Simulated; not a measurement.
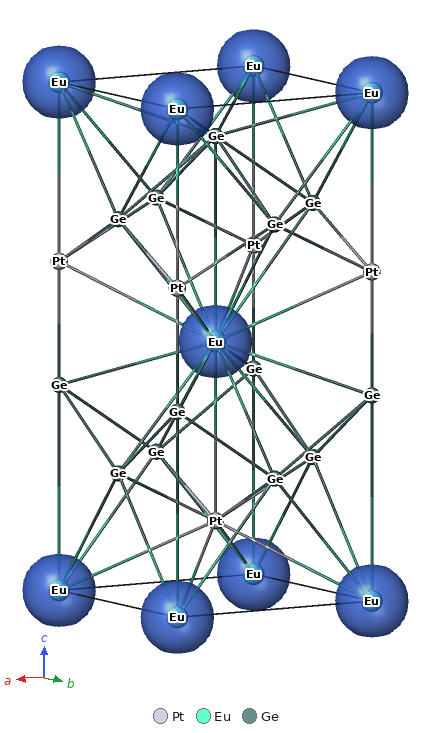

Figure 1: EuGe$_{3}$Pt. Isosurfaces of the spin density at +0.8 (blue) and −0.8 e/Å³ (red), seen at an oblique angle. Sticks mark near contacts.

Space group I4mm; no Hubbard U on the f states and no spin–orbit coupling; spin-polarised.

All numbers below come from Kohn-Sham DFT of a periodic cell, r2SCAN, built-in PAW.

In a PAW calculation such maps are meaningful between the atoms, not at the nuclei.

### Which atoms carry the moments, and with what signs?

The largest spin moments sit on Eu: +6.8 μB (×2) in one cell of 10 atoms: parallel main moments, as the calculation's own cell holds one site of this kind. The cell of the calculation (5 atoms) carries 6.8 μB of net spin moment. Only one sign reaches the isovalue.

Time and hardware: the r2SCAN band structure behind this (5 atoms in its input) took 3.8 min (wall time) on 2 threads of AMD EPYC 7R43 (Zen 3), with a peak memory of 1.4 GiB. The host was shared, and the program was a development build.
